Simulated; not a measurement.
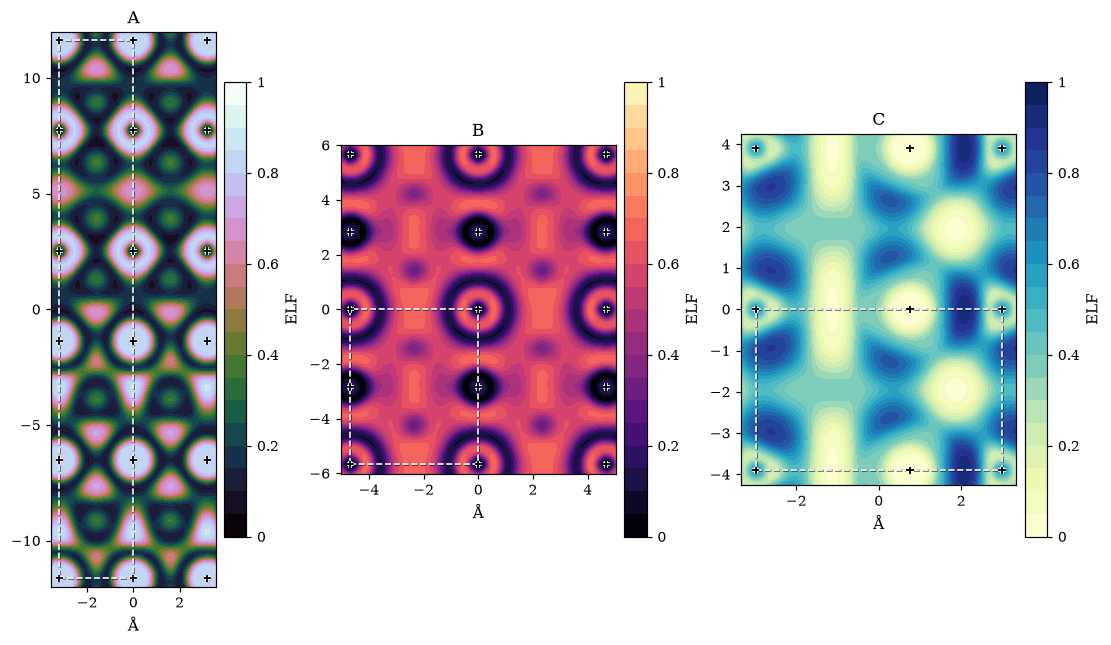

The ELF of 3 systems, each on a plane through atoms (crosses mark nuclei in the plane).

All numbers below come from DFT r2SCAN, scalar-relativistic, plane waves, PAW.

System 1: Hf₃N₂, the (100) plane of the conventional cell. Space group R-3m; a cell that goes back to a database of computed crystals (as listed there, or changed since), not necessarily the ambient phase.

System 2: TiAl₃, the (101) plane of the conventional cell. Space group Pmm2; a cell that goes back to a database of computed crystals (as listed there, or changed since), not necessarily the ambient phase; computed pressure about −2 GPa in this cell; computed without spin polarisation.

```yaml
crystal:
  lattice:
    - [2.83968, 0.00000, 0.00000]
    - [0.00000, 4.68126, 0.00000]
    - [0.00000, 0.00000, 4.90074]
  atoms:
    - { symbol: Ti, position: [0.00000, 0.50000, 0.16592] }
    - { symbol: Al, position: [0.50000, 0.50000, 0.66727] }
    - { symbol: Al, position: [0.50000, 0.00000, 0.33091] }
    - { symbol: Al, position: [0.00000, 0.00000, 0.83590] }
```

System 3: SiGe, the (11̄0) plane of the conventional cell. Space group P6₃mc; a structure from a database of computed crystals, not necessarily the ambient phase; changed on purpose from its base cell (strain -0.0750 x Voigt [0, 0, 1, 0, 0, 0], atoms carried along); not relaxed (largest force 1.3 eV/Å); computed pressure about 9 GPa in this cell.

```xyz
4
Lattice="3.9044 0.0000 0.0000 -1.9522 3.3813 0.0000 0.0000 0.0000 5.9697" Properties=species:S:1:pos:R:3 pbc="T T T"
Si    1.9522    1.1271    5.2203
Si    0.0000    2.2542    2.2355
Ge    1.9522    1.1271    2.9880
Ge    0.0000    2.2542    0.0032
```

Match each panel to its system.

Panel A is system 1, Hf₃N₂: the plane holds Hf and N. Panel B is system 2, TiAl₃: the plane holds Ti and Al. Ti–Al (2.84 Å): the ELF is about 0.40 at the midpoint. Panel C is system 3, SiGe: the plane holds Si and Ge. Si–Ge (2.23 Å): the ELF peaks at about 0.95 between the atoms, as expected for a covalent bond.

Cost: 3 timed runs behind this (r2SCAN single point; inputs of 4 to 5 atoms) took 39 s to 5.5 min of wall time each, on one thread of Intel Xeon at 2.5 GHz (Skylake/Cascade Lake). Launch command: `dft run input.yaml --threads 1 --pin off --max-ram 2560MiB --backend cpu --events-out ev --progress --plain --runs-dir out`. The hosts were shared, so the times are rough. The program was a development build.
